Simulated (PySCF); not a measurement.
Run report: MgO, G0W0 calculation

The run: G0W0 calculation of MgO (Fm-3m, 2 atoms in the cell). Method and program: Kohn-Sham DFT of a periodic cell in Gaussian orbitals, PBE, pob-tzvp-rev2 (all-electron), G0W0, no spin polarisation (PySCF 2.14.0).

The structure derives from a Materials Project entry.

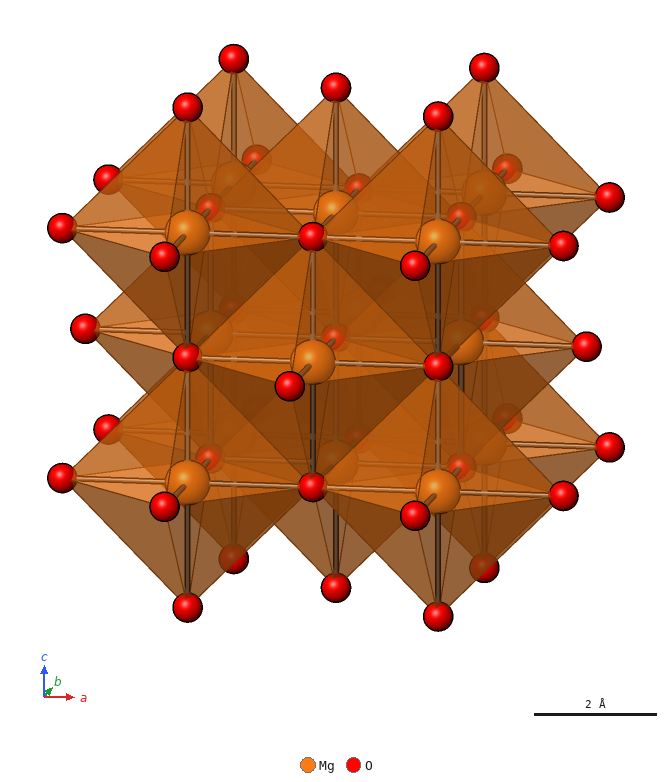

*The input geometry (polyhedral view of the cell 4 times as large as that of the calculation, set on its symmetry axes, seen slightly off an axis; polyhedra are completed across the faces of the cell).*

The input
```python
import json
import numpy as np
from pyscf.pbc import gto, scf, dft, df

cell = gto.Cell()
cell.basis = 'pob-tzvp-rev2'
cell.fromfile('MgO.cif')
cell.exp_to_discard = 0.1
cell.precision = 1e-08
cell.max_memory = 5040  # MB
cell.verbose = 4
cell.build()

res = {}
kpts = cell.make_kpts([2, 2, 2])
mf = dft.KRKS(cell, kpts, xc='pbe')
mf = mf.density_fit()
mf.with_df._cderi_to_save = 'cderi.h5'
mf.with_df.build(j_only=False)
mf.conv_tol = 1e-08
mf.max_cycle = 60

mf.kernel()
res.update(converged=bool(mf.converged), e_tot=mf.e_tot, nelec=cell.nelectron, nao=cell.nao, mesh=list(map(int, cell.mesh)), a=cell.lattice_vectors().tolist(), coords=cell.atom_coords().tolist(),
           mo_energy=[np.real(x).tolist() for x in mf.mo_energy], mo_occ=[np.real(x).tolist() for x in mf.mo_occ])
res.update(kpts=cell.get_scaled_kpts(kpts).tolist())
res['parts'] = {k: float(np.real(v)) for k, v in mf.scf_summary.items() if np.isscalar(v)}
json.dump(res, open('results.json', 'w'))
if not mf.converged:
    raise SystemExit('SCF not converged')

print('levels (eV)')
for i, kp in enumerate(res['kpts'][:40]):
    print('k %7.4f %7.4f %7.4f  ' % tuple(kp), ' '.join('%.3f' % (x * 27.211386) for x in res['mo_energy'][i][:15]))

# Mulliken populations
dm, s = np.asarray(mf.make_rdm1()), np.asarray(mf.get_ovlp())
sites = cell.aoslice_by_atom()[:, 2:]
tot = np.einsum('kij,kji->i', dm, s).real / len(kpts)
res['mulliken'] = [cell.atom_charge(i) - tot[a0:a1].sum() for i, (a0, a1) in enumerate(sites)]
print('Mulliken charges', np.round(res['mulliken'], 5))

from pyscf.pbc.gw.krgw_ac import KRGWAC
gw = KRGWAC(mf, frozen=2)
gw.fc = True
orbs = list(range(7, 13))
gw.kernel(orbs=orbs)
res['orbs'] = orbs
res['qp'] = np.asarray(gw.mo_energy).real.tolist()
res['done'] = True
json.dump(res, open('results.json', 'w'))
```

File MgO.cif
```
data_MgO
_cell_length_a 2.96560781
_cell_length_b 2.96560781
_cell_length_c 2.96560781
_cell_angle_alpha 60.00000000
_cell_angle_beta 60.00000000
_cell_angle_gamma 60.00000000
_space_group_name_H-M_alt 'P1'
_space_group_name_Hall 'P 1'
_space_group_IT_number 1
loop_
_space_group_symop_operation_xyz
'x,y,z'
loop_
_atom_site_label
_atom_site_type_symbol
_atom_site_symmetry_multiplicity
_atom_site_Wyckoff_symbol
_atom_site_fract_x
_atom_site_fract_y
_atom_site_fract_z
_atom_site_occupancy
Mg1 Mg 1 a 0.0000000000 0.0000000000 0.0000000000 1
O1 O 1 a 0.5000000000 0.5000000000 0.5000000000 1
```

Command:
```bash
OMP_NUM_THREADS=4 python -u run.py > log
```

What the program printed
```
Discarded 0 diffused primitive functions, 0 contracted functions

******** <class 'pyscf.pbc.df.df.GDF'> ********
auxbasis = None
exp_to_discard = 0.1
len(kpts) = 8
ETB for O: l = 0, exps = 0.71317402 * 2^n , n = 0..13
ETB for O: l = 1, exps = 0.514889491103639 * 2^n , n = 0..10
ETB for O: l = 2, exps = 0.37173422 * 2^n , n = 0..8
ETB for O: l = 3, exps = 0.5806330875778414 * 2^n , n = 0..4
ETB for O: l = 4, exps = 0.90692426 * 2^n , n = 0..0
ETB for Mg: l = 0, exps = 0.29013774 * 2^n , n = 0..14
ETB for Mg: l = 1, exps = 0.33041312248991683 * 2^n , n = 0..12
ETB for Mg: l = 2, exps = 0.37627932 * 2^n , n = 0..9
ETB for Mg: l = 3, exps = 0.4700173139431619 * 2^n , n = 0..4
ETB for Mg: l = 4, exps = 0.58710714 * 2^n , n = 0..0

WARN: Even tempered Gaussians are generated as DF auxbasis for  O Mg

Drop 0 primitive fitting functions
make aux basis, num shells = 84, num cGTOs = 284
auxcell.rcut 11.880184534224139

******** <class 'pyscf.pbc.df.rsdf_builder._RSGDFBuilder'> ********
mesh = [7 7 7] (343 PWs)
ke_cutoff = 5.6564907718726465
omega = 0.29302053497684893
exclude_d_aux = True
exclude_dd_block = True
j2c_eig_always = False
has_long_range = True

******** <class 'pyscf.pbc.dft.krks.KRKS'> ********
method = KRKS
initial guess = minao
damping factor = 0
level_shift factor = 0
DIIS = <class 'pyscf.scf.diis.CDIIS'>
diis_start_cycle = 1
diis_space = 8
diis_damp = 0
SCF conv_tol = 1e-08
SCF conv_tol_grad = None
SCF max_cycles = 60
direct_scf = True
direct_scf_tol = 1e-13

******** PBC SCF flags ********
N kpts = 8
Exchange divergence treatment (exxdiv) = ewald
    madelung (= occupied orbital energy shift) = 0.2892468900084413
    Total energy shift due to Ewald probe charge = -1/2 * Nelec*madelung = -2.89246890008
DF object = <pyscf.pbc.df.df.GDF object>
XC functionals = pbe
small_rho_cutoff = 0
radial grids:
    Treutler-Ahlrichs [JCP 102, 346 (1995); DOI:10.1063/1.469408] (M4) radial grids

becke partition: Becke, JCP 88, 2547 (1988); DOI:10.1063/1.454033
pruning grids: <function nwchem_prune>
grids dens level: 3
symmetrized grids: False
atomic radii adjust function: <function treutler_atomic_radii_adjust>
Set gradient conv threshold to 0.0001

******** <class 'pyscf.pbc.df.rsdf_builder._RSNucBuilder'> ********
mesh = [11 11 11] (1331 PWs)
ke_cutoff = 15.712474366312904
omega = 0.49912281500776984
exclude_d_aux = False
exclude_dd_block = True
j2c_eig_always = False
has_long_range = True
tot grids = 32606
cell vol = 124.457982  sum(weights) = 124.430282
nelec by numeric integration = 19.999720361621094
init E= -277.046460097245
  HOMO = 0.194107308833  LUMO = 0.448525248157  gap/eV = 6.92306
nelec by numeric integration = 19.999897298910874
cycle= 1 E= -275.160304457831  delta_E= 1.89  |g|= 2.62  |ddm|= 51.7
  HOMO = 0.478329516887  LUMO = 0.554444571758  gap/eV = 2.07120
nelec by numeric integration = 19.999790985161535
cycle= 2 E= -274.968182520488  delta_E= 0.192  |g|= 3.91  |ddm|= 3.56
  HOMO = 0.30059220093  LUMO = 0.482948103634  gap/eV = 4.96216
nelec by numeric integration = 19.99986099070312
cycle= 3 E= -275.282853458327  delta_E= -0.315  |g|= 0.397  |ddm|= 2.12
  HOMO = 0.31558661405  LUMO = 0.488397211808  gap/eV = 4.70242
nelec by numeric integration = 19.99985341732766
cycle= 4 E= -275.285413523818  delta_E= -0.00256  |g|= 0.044  |ddm|= 0.309
  HOMO = 0.314337505913  LUMO = 0.487028577056  gap/eV = 4.69916
nelec by numeric integration = 19.999853264064917
cycle= 5 E= -275.285438227888  delta_E= -2.47e-05  |g|= 0.00379  |ddm|= 0.03
  HOMO = 0.314080182303  LUMO = 0.486855509953  gap/eV = 4.70146
nelec by numeric integration = 19.999853299918318
cycle= 6 E= -275.285438518765  delta_E= -2.91e-07  |g|= 4e-05  |ddm|= 0.00247
  HOMO = 0.314082035358  LUMO = 0.486855928492  gap/eV = 4.70142
nelec by numeric integration = 19.999853298754374
cycle= 7 E= -275.285438518804  delta_E= -3.88e-11  |g|= 1.49e-05  |ddm|= 6.06e-05
  HOMO = 0.314081317677  LUMO = 0.486855710084  gap/eV = 4.70143
nelec by numeric integration = 19.999853299058998
Extra cycle  E= -275.285438518807  delta_E= -3.35e-12  |g|= 1.2e-05  |ddm|= 2.25e-05
converged SCF energy = -275.285438518807
levels (eV)
k  0.0000  0.0000  0.0000   -1242.247 -493.748 -64.218 -31.281 -31.281 -31.281 -8.813 8.546 8.547 8.547 13.248 24.326 24.329 24.329 30.535
k  0.0000  0.0000  0.5000   -1242.247 -493.747 -64.211 -31.369 -31.290 -31.290 -7.401 3.674 7.876 7.877 16.470 21.429 24.844 24.844 30.432
k  0.0000  0.5000 -0.0000   -1242.247 -493.747 -64.211 -31.369 -31.290 -31.290 -7.401 3.674 7.876 7.876 16.471 21.429 24.845 24.845 30.431
k  0.0000  0.5000  0.5000   -1242.247 -493.748 -64.207 -31.356 -31.310 -31.310 -7.155 4.230 7.110 7.111 17.916 18.322 22.009 27.638 27.640
k  0.5000  0.0000  0.0000   -1242.247 -493.747 -64.211 -31.369 -31.290 -31.289 -7.401 3.674 7.876 7.877 16.472 21.429 24.843 24.845 30.434
k  0.5000  0.0000  0.5000   -1242.247 -493.748 -64.207 -31.356 -31.310 -31.310 -7.155 4.230 7.110 7.111 17.915 18.322 22.009 27.640 27.641
k  0.5000  0.5000 -0.0000   -1242.247 -493.748 -64.207 -31.356 -31.310 -31.310 -7.155 4.230 7.110 7.111 17.915 18.322 22.009 27.640 27.641
k  0.5000  0.5000  0.5000   -1242.247 -493.747 -64.211 -31.369 -31.290 -31.289 -7.401 3.674 7.876 7.877 16.472 21.428 24.843 24.845 30.434
Mulliken charges [ 1.34852 -1.34852]

******** <class 'pyscf.pbc.gw.krgw_ac.KRGWAC'> ********
method = KRGWAC
GW nocc = 8, nvir = 27, nkpts = 8
frozen orbitals = 2
orbital list = [7, 8, 9, 10, 11, 12]
off-diagonal self-energy = False
GW density matrix = False
density-fitting for exchange = False
outcore for self-energy= False
finite size corrections = True
grids for finite size corrections = False
broadening parameter = 5.000e-03
number of grids = 100
analytic continuation method = pade
imaginary frequency cutoff = 5.0
Pade points = 18
Pade step ratio = 0.667
use perturbative linearized QP eqn = False
QPE max iter = 100
QPE tolerance = 1.0e-06

WARN: GW QP energies may not be sorted from min to max
```

Key numbers

| quantity | value |
| --- | --- |
| outcome | converged |
| space group (tolerance 0.01 Å) | Fm-3m (225) |
| electrons in bands | 20 |
| free energy | −7490.8984 eV |
| total energy | −7490.8984 eV |
| quasiparticle gap | 6.86 eV |
| Fermi energy of the self-consistent step | 8.547 eV |
| gap on the k-point mesh | 4.70 eV |
| hardware | 4 threads of AMD EPYC (Zen 5), 16 GiB of memory available, shared host |
| wall time | 45 s (CPU time 82 s) |
| peak memory | 0.83 GiB |

Notes

Notes on the run: Even tempered Gaussians are generated as DF auxbasis for  O Mg; GW QP energies may not be sorted from min to max. Points of doubt noted for this run: coarse mesh; small mesh and basis. The k-point mesh may be coarse for a cell of this size, so the results may not be converged.
